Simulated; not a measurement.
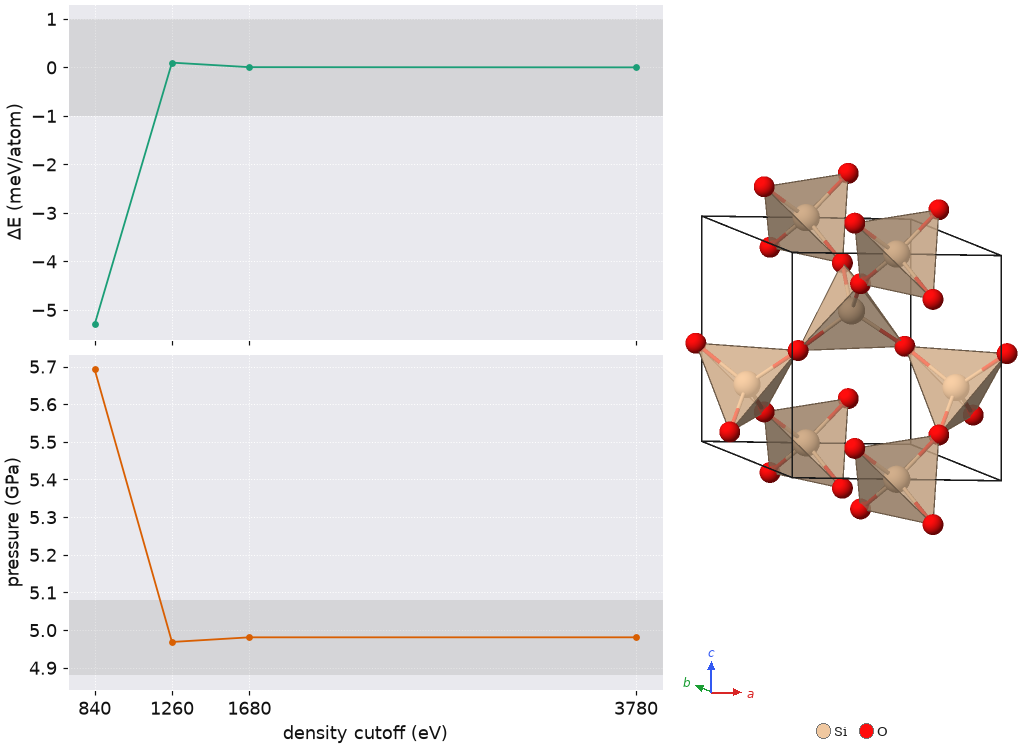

Beside the plot: the structure in its conventional cell.

Scan of the density cutoff.
- system: SiO$_{2}$ (P6_422, 9 atoms in the cell)
- method: unnamed code, DFT PBE, scalar-relativistic, plane waves, PAW; cutoff 420 eV, 6×6×4 k-mesh, Gaussian smearing of 0.02 eV
ΔE is the free energy less its value at the largest setting, 3780 eV.
Dashed lines or grey bands mark the tolerance: 1 meV/atom and 0.1 GPa.
The atoms sit off their equilibrium sites.

From which setting is the free energy converged to 1 meV/atom?

The free energy is within 1 meV/atom of the largest setting's value from 1260 eV on. It is off by −5.3 meV/atom at 840 eV.

And the pressure, to 0.1 GPa?

The pressure is within 0.1 GPa of the largest setting's value from 1260 eV on. It is 5.69 GPa at 840 eV and 4.98 GPa at 3780 eV.

Time and hardware: 4 timed runs behind this (PBE single point; inputs of 9 atoms) took 3.6 to 4.8 s of wall time each, on 2 threads of Intel Xeon Platinum 8259CL (Skylake/Cascade Lake). The hosts were shared with other jobs. The program was a development build.
